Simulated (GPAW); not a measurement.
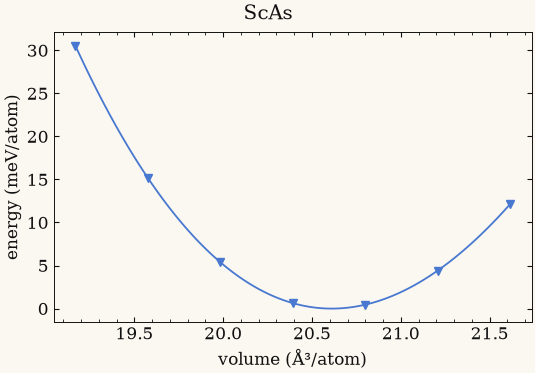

Caption: Energy against volume for ScAs, space group Fm-3m (No. 225).

A third-order Birch–Murnaghan fit gives V0 = 20.61 Å³/atom, B0 = 86 GPa and B′ = 3.9. The energy is 30.54 meV/atom at volume 19.17 Å³/atom and 12.13 meV/atom at 21.61 Å³/atom; the lowest computed point is at volume 20.80 Å³/atom (0.46 meV/atom), in a single well.

How it was computed, with GPAW 26.7.0: PAW DFT in plane waves, on a grid or in atomic orbitals, no spin polarisation; energies at scaled volumes of the given cell, shape and fractions fixed, counted from the fit's minimum, third-order Birch-Murnaghan fit. Level: PBE.

| setting | value |
| --- | --- |
| k mesh | 8×8×8 |
| occupations | Fermi–Dirac |
| smearing width | 0.05 eV |
| potentials | GPAW PAW data sets (gpaw data 1.2.1) |
| wave cutoff | 600 eV |
| program settings | basis pw |

Cell as given: a = 3.864 Å, b = 3.864 Å, c = 3.864 Å, α = 60.00°, β = 60.00°, γ = 60.00°; 2 atoms.

Cost: the PBE equation of state behind this (2 atoms in its input) took 82 s (wall time) on one thread of Intel Xeon 6975P-C (Granite Rapids). The host was shared with other jobs.
